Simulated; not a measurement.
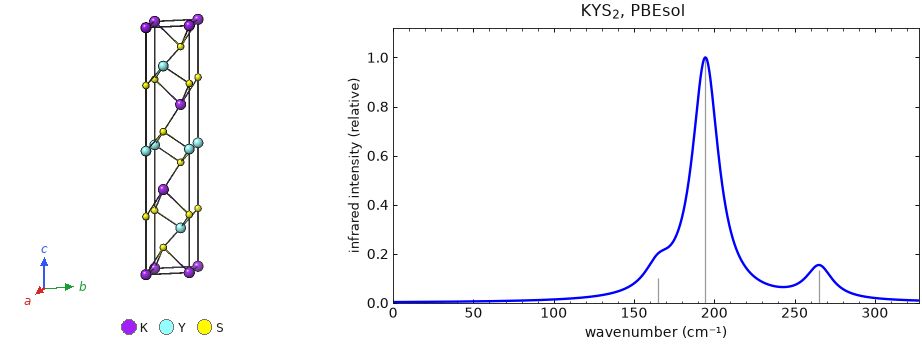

Infrared spectrum of the zone-centre phonons for KYS₂, space group R-3m (No. 166). Lines are broadened by Lorentzians of 20 cm⁻¹ full width; the spectrum is scaled to its strongest line. These are zero-field (TO) frequencies; inactive modes don't show. The conventional cell is drawn beside the plot.

The strongest infrared line is at 194.5 cm⁻¹, followed by 265.4 (14 % of it) and 164.9 (10 % of it).

Method: perturbation theory at the zone centre of a relaxed insulator, optical modes (intensities summed over a level), dielectric tensors and Born charges, a negative frequency is imaginary, spin-unpolarised plane waves. Level: PBEsol.

- periodic directions: 3
- potentials: PAW
- wave cutoff: 420 eV
- k mesh: 6×6×6

The given structure:
```xyz
4
Lattice="1.9978 1.1534 7.2442 -1.9978 1.1534 7.2442 0.0000 -2.3068 7.2442" Properties=species:S:1:pos:R:3 pbc="T T T"
K     0.0000    0.0000    0.0000
Y     0.0000    0.0000   10.8663
S     0.0000    0.0000    5.0962
S     0.0000    0.0000   16.6364
```

Keep in mind: response not fully shown to be converged on the k mesh.

Input file:
```
crystal:
  lattice:
    - [1.9977829673, 1.153420534, 7.2441979276]
    - [-1.9977829673, 1.153420534, 7.2441979276]
    - [0.0, -2.3068410679, 7.2441979276]
  atoms:
    - { symbol: K, position: [0.0, 0.0, 0.0] }
    - { symbol: "Y", position: [0.5, 0.5, 0.5] }
    - { symbol: S, position: [0.2344974532, 0.2344974532, 0.2344974532] }
    - { symbol: S, position: [0.7655025468, 0.7655025468, 0.7655025468] }
kpoints:
  mp_grid: { grid: [6, 6, 6] }
hamiltonian:
  xc: pbesol
scf:
  occupations: { method: fixed }
phonons:
  method: dfpt
  dielectric: true
  qpoints: [[0, 0, 0]]
  rigid_motions: translations
```

Launched with:
```bash
dft run input.yaml --threads 2 --pin off --max-ram 2211MiB --backend cpu --events-out ev --progress --plain --runs-dir out
```

Time and hardware: the PBEsol phonon run behind this took 1.8 min (wall time) on 2 threads (processor not recorded). The program was a development build.
